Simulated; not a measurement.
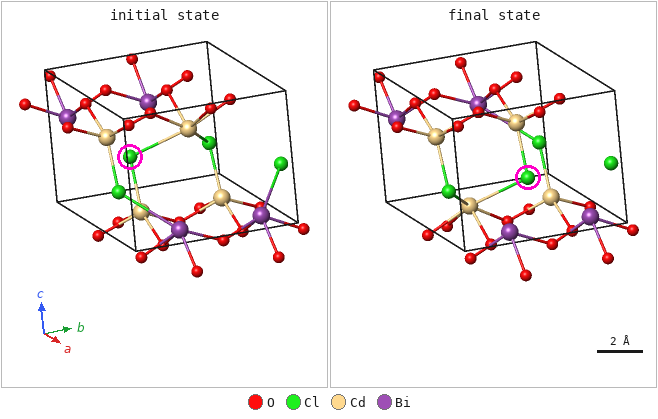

The two relaxed end points of a path for a defect cell of composition Cd₄Bi₄Cl₃O₈ with a Cl vacancy (19 atoms in the cell). Style: ball-and-stick. Shown: the simulation cell (origin moved), slightly off an axis. The moving atom is ringed, with any periodic copies. Bonds to atoms that aren't drawn are left out.

These are results of DFT, PAW plane waves, PBE, not measurements.

Input file:
```yaml
crystal:
  lattice:
    - [7.568721, 0.0, 0.0]
    - [0.0, 8.258582, 0.0]
    - [-1.208015, 0.0, 5.922211]
  atoms:
    - { symbol: O, position: [0.86542268, 0.12701756, 0.51345304] }
    - { symbol: O, position: [0.13718234, 0.37488368, 0.48626706] }
    - { symbol: O, position: [0.39912145, 0.12415568, 0.55699364] }
    - { symbol: O, position: [0.6024284, 0.37112302, 0.44787319] }
    - { symbol: Cl, position: [0.81988902, 0.37097257, 0.04012267] }
    - { symbol: Cl, position: [0.1765724, 0.12333396, 0.95997288] }
    - { symbol: Cd, position: [0.90934398, 0.37785577, 0.66516155] }
    - { symbol: Cd, position: [0.0883162, 0.12634315, 0.33893929] }
    - { symbol: Bi, position: [0.59789275, 0.12704308, 0.30803985] }
    - { symbol: Bi, position: [0.40418895, 0.37476625, 0.68756783] }
    - { symbol: O, position: [0.86730562, 0.62260765, 0.51116383] }
    - { symbol: O, position: [0.13612686, 0.87941061, 0.48223913] }
    - { symbol: O, position: [0.40171026, 0.62963421, 0.55757478] }
    - { symbol: O, position: [0.59524949, 0.87390121, 0.44706431] }
    - { symbol: Cl, position: [0.81487065, 0.8734338, 0.03990554] }
    - { symbol: Cd, position: [0.9113232, 0.87048995, 0.66759772] }
    - { symbol: Cd, position: [0.08741721, 0.62176688, 0.33535562] }
    - { symbol: Bi, position: [0.58845635, 0.62777714, 0.30470043] }
    - { symbol: Bi, position: [0.40135384, 0.8775423, 0.68440067] }
kpoints:
  mp_grid: { grid: [2, 2, 3] }
magnetization:
  spin_polarized: false
scf:
  occupations: { method: gaussian, width: 0.1 }
hamiltonian:
  pseudopotentials: { kind: paw }
  xc: pbe
basis:
  ecutwfc: 420
neb:
  images: 3
  relax_end_points: true
  climbing: true
  f_tol: 0.05
  max_iterations: 40
  order_check: false
  final_atoms:
    - { symbol: O, position: [0.86542268, 0.12701756, 0.51345304] }
    - { symbol: O, position: [0.13718234, 0.37488368, 0.48626706] }
    - { symbol: O, position: [0.39912145, 0.12415568, 0.55699364] }
    - { symbol: O, position: [0.6024284, 0.37112302, 0.44787319] }
    - { symbol: Cl, position: [1.18143623, 0.62579196, -0.0372158] }
    - { symbol: Cl, position: [0.1765724, 0.12333396, 0.95997288] }
    - { symbol: Cd, position: [0.90934398, 0.37785577, 0.66516155] }
    - { symbol: Cd, position: [0.0883162, 0.12634315, 0.33893929] }
    - { symbol: Bi, position: [0.59789275, 0.12704308, 0.30803985] }
    - { symbol: Bi, position: [0.40418895, 0.37476625, 0.68756783] }
    - { symbol: O, position: [0.86730562, 0.62260765, 0.51116383] }
    - { symbol: O, position: [0.13612686, 0.87941061, 0.48223913] }
    - { symbol: O, position: [0.40171026, 0.62963421, 0.55757478] }
    - { symbol: O, position: [0.59524949, 0.87390121, 0.44706431] }
    - { symbol: Cl, position: [0.81487065, 0.8734338, 0.03990554] }
    - { symbol: Cd, position: [0.9113232, 0.87048995, 0.66759772] }
    - { symbol: Cd, position: [0.08741721, 0.62176688, 0.33535562] }
    - { symbol: Bi, position: [0.58845635, 0.62777714, 0.30470043] }
    - { symbol: Bi, position: [0.40135384, 0.8775423, 0.68440067] }
```

Run as
```bash
dft run input.yaml --threads 4 --pin off --max-ram 8192MiB --backend cpu --events-out ev --progress --plain --runs-dir out
```

### What barrier does the band find between them, and by what path?

The barrier is about 0.66 eV in both directions, with image 2 at the top; the ends have the same energy. It is a vacancy jump: a nearby atom moves into the empty site and leaves its own site empty. A Cl atom travels furthest, 3.53 Å from end to end, along [3 2 −1], on a path that bends up to 0.13 Å away from the straight line. At the highest image its nearest neighbour (Cd) is 2.46 Å away, against 2.54 Å at the start, and the surrounding atoms stand up to 0.28 Å off the mean of their end positions. The band is converged.

Energies of the converged images:

| image | path (Å) | E (eV) |
| --- | --- | --- |
| 0 | 0.00 | 0.000 |
| 1 | 0.93 | 0.300 |
| 2 | 1.85 | 0.663 |
| 3 | 2.78 | 0.300 |
| 4 | 3.70 | 0.000 |

The geometry at the top of the path:

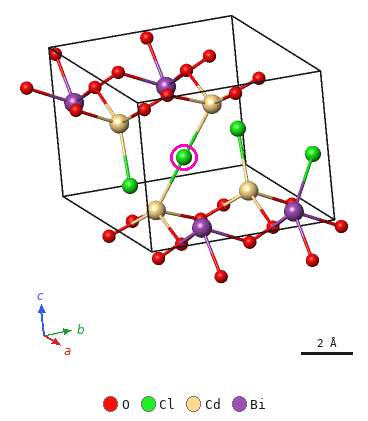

Limits of the set-up: the cell has an odd number of electrons but was run without spin polarisation; the k-point mesh may be coarse for a cell with partly filled bands; the periodic images lie only 6.0 Å apart, so the values are limited by the cell's size.

The run behind this (19 atoms in its input) took 5.2 min (wall time) on 4 threads of Arm Neoverse V2, with a peak memory of 2 GiB. The host was shared, so the time is rough. The program was a development build.
